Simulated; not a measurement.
# Single-point calculation, with input and output: Ti₁₉ReO₂₀ (part 4 of 4)

Ti₁₉ReO₂₀ (defect cell, 40 atoms in the cell); DFT PBE, scalar-relativistic, plane waves, PAW, spin-polarised; cutoff 420 eV, 2×2×2 k-mesh, Gaussian smearing of 0.05 eV, collinear spins. The structure derives from an entry of the Crystallography Open Database.

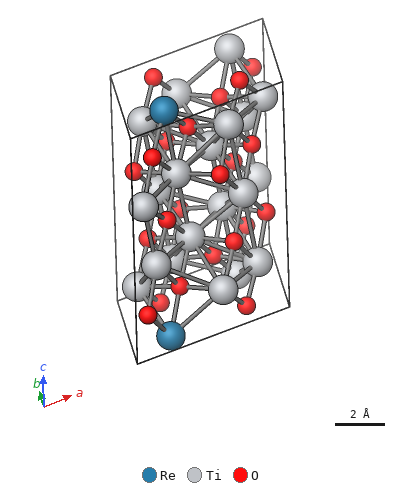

**Figure 1.** The input geometry (ball-and-stick view of the cell of the calculation, seen at an oblique angle). An atom can appear more than once, as a periodic image.

**Output, continued**
```
  k-point 7 ↓: bands = ["-65.7420", "-42.9153", "-42.8808", "-42.8791", "-42.8323", "-42.8203", "-42.8195", "-42.7940", "-42.7787", "-42.7772", "-42.7338", "-42.7228", "-42.7042", "-42.6640", "-42.6253", "-42.6207", "-42.5544", "-42.1483", "-42.1443", "-42.1086", "-27.8995", "-27.8241", "-27.3386", "-19.5871", "-19.5821", "-19.4563", "-19.4410", "-19.4223", "-19.4216", "-19.4060", "-19.3973", "-19.3715", "-19.3687", "-19.3555", "-19.3457", "-19.3171", "-19.3099", "-19.2736", "-19.2589", "-19.2556",
      "-19.2403", "-19.2277", "-19.1861", "-19.1836", "-19.1661", "-19.1494", "-19.1322", "-19.1301", "-19.1172", "-19.0836", "-19.0768", "-19.0599", "-19.0488", "-19.0286", "-19.0247", "-19.0106", "-18.9953", "-18.9788", "-18.9374", "-18.9195", "-18.8770", "-18.8617", "-18.8509", "-18.8059", "-18.7813", "-18.7752", "-18.7445", "-18.7269", "-18.7039", "-18.6518", "-18.6502", "-18.6296", "-18.6239", "-18.6118", "-18.5850", "-18.5350", "-18.4924", "-18.0094", "-17.9984", "-17.9705",
      "-6.1081", "-5.9019", "-5.8218", "-5.7599", "-5.7299", "-5.5389", "-5.5111", "-5.4932", "-5.4751", "-5.3965", "-5.3906", "-5.3350", "-5.2115", "-5.1159", "-5.1121", "-5.0176", "-4.9689", "-4.8556", "-4.7402", "-4.7190", "6.1369", "6.4216", "6.4300", "6.5146", "6.9435", "7.0407", "7.0761", "7.1037", "7.1300", "7.1436", "7.6033", "7.6771", "7.6883", "7.7320", "7.7626", "7.7888", "7.8816", "7.9171", "7.9186", "8.0016",
      "8.0304", "8.0344", "8.0715", "8.0832", "8.1199", "8.1853", "8.2958", "8.3336", "8.3612", "8.3740", "8.3964", "8.4396", "8.4818", "8.4860", "8.5876", "8.6903", "8.7285", "8.8278", "8.9213", "8.9320", "8.9737", "9.1037", "9.1190", "9.1708", "9.3700", "9.3865", "9.5032", "9.5172", "9.5193", "9.5507", "9.6761", "9.6889", "9.7537", "9.8058", "9.8501", "9.8818", "9.9302", "10.0284", "10.4735", "10.5045",
      "11.2269", "12.2586", "12.4722", "12.6283", "13.1688", "13.4145", "13.4374", "13.5253", "13.6362", "13.7375", "13.8197", "13.8632", "13.9157", "13.9748", "14.1034", "14.2371", "14.2728", "14.3767", "14.4415", "14.5582", "14.5895", "14.5998", "14.9501", "15.1742", "15.2085", "15.3469", "15.4932", "15.5636", "15.5956", "15.6382", "15.6530", "15.6937", "15.6976", "15.7512", "15.9296", "15.9574", "16.1283", "16.2668", "16.3844", "16.4266",
      "16.4355", "16.4592", "16.4935", "16.5489", "16.5493", "16.5923", "16.5962", "16.6376", "16.6613", "16.6831", "16.6913", "16.7070", "16.7148", "16.7461", "16.7817", "16.7891", "16.8554", "16.8693", "16.8851", "16.9036", "16.9436", "17.0041"]
--- Löwdin populations: 40 sites ---
  site symbol       q [e]    m [muB]
     0     Re     14.4028     0.0299
     1     Ti     11.3786     0.0225
     2     Ti     11.3710     0.0009
     3     Ti     11.3709     0.0009
     4     Ti     11.1711    -0.0006
     5     Ti     11.1777     0.0117
     6     Ti     11.1872    -0.0435
     7     Ti     11.1871    -0.0437
     8     Ti     11.1878     0.0080
     9     Ti     11.1573    -0.0021
    10     Ti     11.1715    -0.0611
    11     Ti     11.1713    -0.0612
    12     Ti     11.2193    -0.0181
    13     Ti     11.2145    -0.0000
    14     Ti     11.2053    -0.0849
    15     Ti     11.2053    -0.0853
    16     Ti     11.2170    -0.0027
    17     Ti     11.2311    -0.0259
    18     Ti     11.1927    -0.0797
    19     Ti     11.1925    -0.0799
    20      O      6.6813    -0.0006
    21      O      6.6869    -0.0003
    22      O      6.6822    -0.0011
    23      O      6.6823    -0.0011
    24      O      6.6827    -0.0027
    25      O      6.6559     0.0006
    26      O      6.6874    -0.0003
    27      O      6.6874    -0.0003
    28      O      6.6814     0.0009
    29      O      6.6891     0.0005
    30      O      6.7009    -0.0053
    31      O      6.7009    -0.0053
    32      O      6.6788    -0.0004
    33      O      6.6517     0.0015
    34      O      6.7004    -0.0053
    35      O      6.7004    -0.0053
    36      O      6.6450    -0.0003
    37      O      6.6665     0.0003
    38      O      6.6548    -0.0032
    39      O      6.6548    -0.0032
  spilling = 0.005005 (of n_electrons = 363.000000)
--- Bader charges: 40 sites ---
  site symbol  charge [e]  shift [e]    m [muB]
     0     Re      0.0763     0.0052     0.0154
     1     Ti      1.0525     0.0002     0.0178
     2     Ti      1.0432     0.0002     0.0010
     3     Ti      1.0431     0.0002     0.0010
     4     Ti      1.4465     0.0004    -0.0007
     5     Ti      1.4340     0.0003     0.0105
     6     Ti      1.5192     0.0007    -0.0415
     7     Ti      1.5195     0.0007    -0.0417
     8     Ti      1.4058     0.0004     0.0067
     9     Ti      1.4806     0.0007    -0.0018
    10     Ti      1.5272     0.0004    -0.0571
    11     Ti      1.5278     0.0004    -0.0572
    12     Ti      1.3765     0.0003    -0.0160
    13     Ti      1.3886     0.0004     0.0000
    14     Ti      1.4951     0.0009    -0.0758
    15     Ti      1.4948     0.0009    -0.0761
    16     Ti      1.4141     0.0005    -0.0023
    17     Ti      1.4517     0.0004    -0.0225
    18     Ti      1.4931     0.0008    -0.0715
    19     Ti      1.4932     0.0008    -0.0717
    20      O     -1.3114     0.0006    -0.0025
    21      O     -1.3621     0.0002    -0.0012
    22      O     -1.3765     0.0003    -0.0060
    23      O     -1.3765     0.0003    -0.0060
    24      O     -1.3615     0.0003    -0.0036
    25      O     -1.3034     0.0006    -0.0028
    26      O     -1.3666     0.0003    -0.0049
    27      O     -1.3666     0.0003    -0.0049
    28      O     -1.3013     0.0007    -0.0005
    29      O     -1.3519     0.0001    -0.0002
    30      O     -1.3488     0.0001    -0.0051
    31      O     -1.3487     0.0001    -0.0051
    32      O     -1.3510     0.0002    -0.0008
    33      O     -1.2865     0.0006     0.0006
    34      O     -1.3550     0.0001    -0.0052
    35      O     -1.3550     0.0001    -0.0052
    36      O     -1.2993     0.0013    -0.0007
    37      O     -1.2998     0.0010    -0.0010
    38      O     -1.2805     0.0012    -0.0077
    39      O     -1.2805     0.0012    -0.0077
  estimated error of the sums over rays = 7.0e-4 e
```

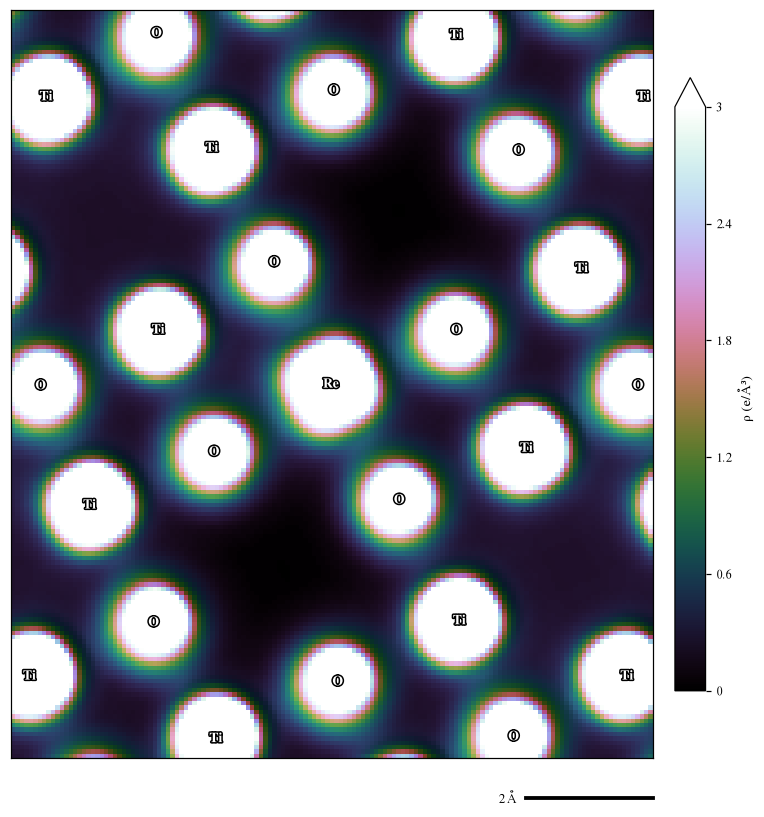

**Figure 2.** Valence charge density (pseudo) on the (11̄0) plane of the calculation cell. The section cuts through Re, Ti and O sites. Ti–O (2.02 Å): ρ at the midpoint is about 0.57 e/Å³. Re–O (2.12 Å): ρ at the midpoint is about 0.61 e/Å³. Ti–O (2.03 Å): ρ is about 0.55 e/Å³ halfway. Ti–O (2.07 Å): ρ is about 0.49 e/Å³ halfway. Ti–O (2.12 Å): ρ at the midpoint is about 0.44 e/Å³. Away from the nuclei the density in this plane falls to 0.01 e/Å³ at its lowest. In a PAW calculation such maps are meaningful between the atoms, not at the nuclei.

**Results in brief**

```json
{"quantity": "outcome", "value": "converged"}
{"quantity": "electrons treated", "value": "363"}
{"quantity": "free energy", "value": "−69758.4032 eV"}
{"quantity": "Fermi energy", "value": "15.075 eV"}
{"quantity": "gap on the k-point mesh", "value": "none (metallic)"}
{"quantity": "net moment of the cell", "value": "−0.55 μB"}
{"quantity": "integrated absolute moment", "value": "0.72 μB"}
{"quantity": "largest force (length of the vector)", "value": "0.040 eV/Å"}
{"quantity": "hardware", "value": "4 threads of AMD EPYC (Zen 5), 32 GiB of memory available, shared host"}
{"quantity": "wall time", "value": "1.7 min (CPU time 6.6 min)"}
{"quantity": "peak memory", "value": "2.8 GiB"}
```

**Remarks**

Spin–orbit coupling is left out, which matters for Re.
